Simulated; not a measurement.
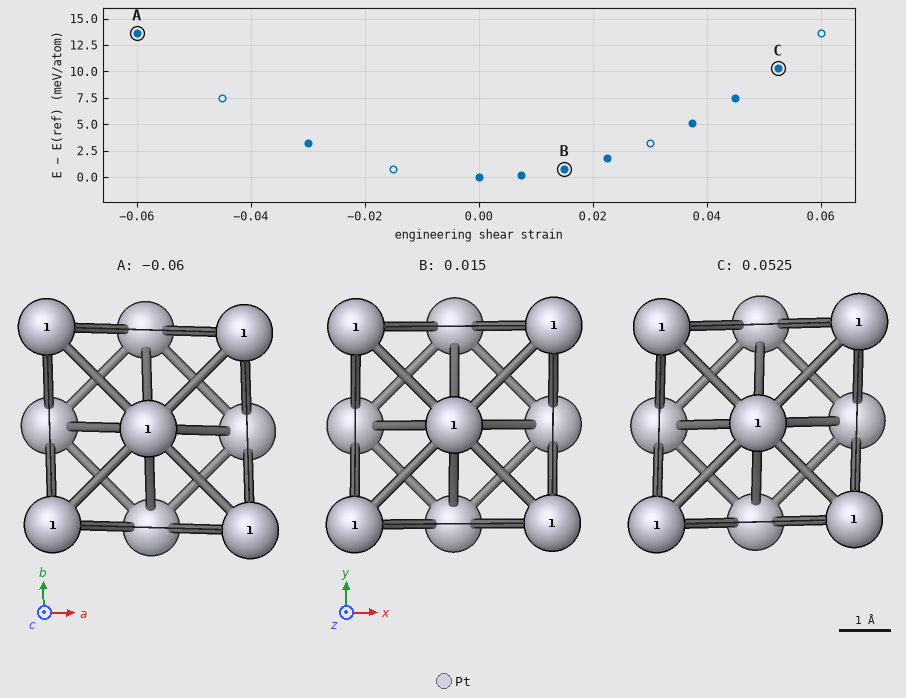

Energy scan for a crystal of Pt (Fm-3m), in which the cell is strained in shear in the xy plane, with the atoms kept at their fractional coordinates. x, y and z are the Cartesian axes of the input. The lettered frames are marked on the plot. Hollow markers are points alike by symmetry, not computed again. Style: ball-and-stick. Shown: the conventional cell (4 times the calculation's cell), along the c axis. Lengths and directions refer to the drawn axes.

The calculation used an electronic-structure code, DFT r2SCAN, scalar-relativistic, plane waves, PAW. (plane-wave cutoff 500 eV; k-point mesh 20 × 20 × 20; occupations gaussian; smearing width 0.15 eV; no spin polarisation). Energies (free energies at the smearing named) are counted from the cell as listed in its source, which wasn't relaxed.

### Describe the profile.

The lowest computed point lies at the strain 0.00 (0.0 meV/atom). The unrelaxed reference is under a pressure of 5.4 GPa. The distortion takes the space group from Fm-3m to Immm. At the strain −0.06 the cell of the drawing goes a 3.916 → 3.918 Å, b 3.916 → 3.918 Å, γ 90.0° → 93.4°.

The computed points:

```
engineering shear strain  E − E(ref) (meV/atom)
                 −0.0600                   13.7
                 −0.0450                    7.5
                 −0.0300                    3.3
                 −0.0150                    0.8
                  0.0000                    0.0
                  0.0075                    0.2
                  0.0150                    0.8
                  0.0225                    1.8
                  0.0300                    3.3
                  0.0375                    5.1
                  0.0450                    7.5
                  0.0525                   10.3
                  0.0600                   13.7
```

Points that are alike by symmetry were computed once.

Timing: 9 of the runs behind this (r2SCAN single point) took 6.5 to 68 s of wall time each (median 58 s), on one thread of Intel Xeon Platinum 8259CL (Skylake/Cascade Lake) or Intel Xeon at 2.5 GHz (Skylake/Cascade Lake). Launch command: `dft run input.yaml --threads 1 --pin off --max-ram 2560MiB --backend cpu --events-out ev --progress --plain --runs-dir out`. The hosts were shared with other jobs. The program was a development build.
